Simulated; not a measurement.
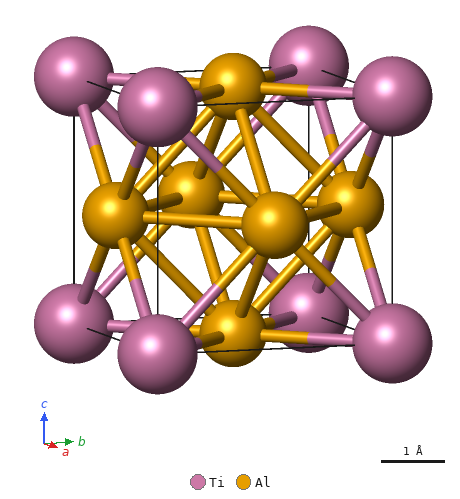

Reference structure: a symmetric starting cell of TiAl3. A ball-and-stick model of the cell of the calculation, seen slightly off an axis.

Level of theory: DFT PBEsol, scalar-relativistic, plane waves, PAW. Settings: plane-wave cutoff 420 eV; k-point mesh 9 × 9 × 9; occupations gaussian; smearing width 0.1 eV; no spin polarisation.

The variant: The cell is strained by −7.8 % along [1 1 1] and −1.8 % across it (volume −11.2 %), the atoms keeping their fractional coordinates. No relaxation follows. The starting cell wasn't computed here and needn't be at equilibrium, so the pressure needn't be due to the change alone.

The input:
```yaml
crystal:
  lattice:
    - [3.8044063814, -0.079113425, -0.079113425]
    - [-0.079113425, 3.8044063814, -0.079113425]
    - [-0.079113425, -0.079113425, 3.8044063814]
  atoms:
    - { symbol: Ti, position: [0.0, 0.0, 0.0] }
    - { symbol: Al, position: [0.5, 0.5, 0.0] }
    - { symbol: Al, position: [0.5, 0.0, 0.5] }
    - { symbol: Al, position: [0.0, 0.5, 0.5] }
basis:
  ecutwfc: 420
kpoints:
  mp_grid: { grid: [9, 9, 9] }
hamiltonian:
  xc: pbesol
scf:
  occupations: { method: gaussian, width: 0.1 }
output:
  forces: true
  stress: true
  eigenvalues: true
```

Launched with:
```bash
dft run input.yaml --threads 1 --pin off --max-ram 1331MiB --backend cpu --events-out ev --progress --plain --runs-dir out
```

> What is the effect?

Near-neighbour distances before and after: Al–Ti 2.797 → 2.635 to 2.746 Å, Al–Al 2.797 → 2.635 to 2.746 Å. The space group (tolerance 0.01 Å) goes from Pm-3m (No. 221) to R-3m (No. 166). The pressure is 16.5 GPa (not all of it need come from the change, since the unchanged cell can be under pressure at this level too). The principal stresses (compression positive) are 26.8 GPa along [1 1 1] and 11.4 GPa across it. All forces vanish by symmetry.

Drawn alike, the variant:

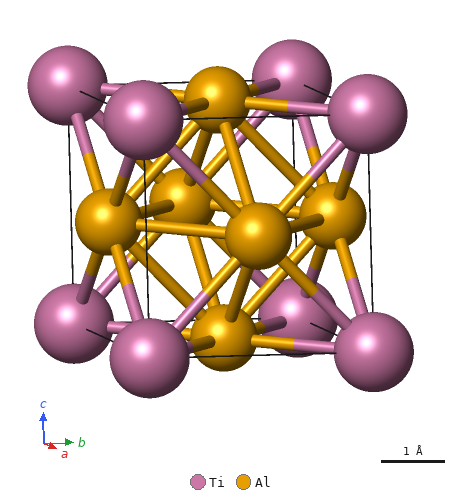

Timing: the PBEsol single point behind this (4 atoms in its input) took 8.4 s of wall time on one thread (processor not recorded). The program was a development build.
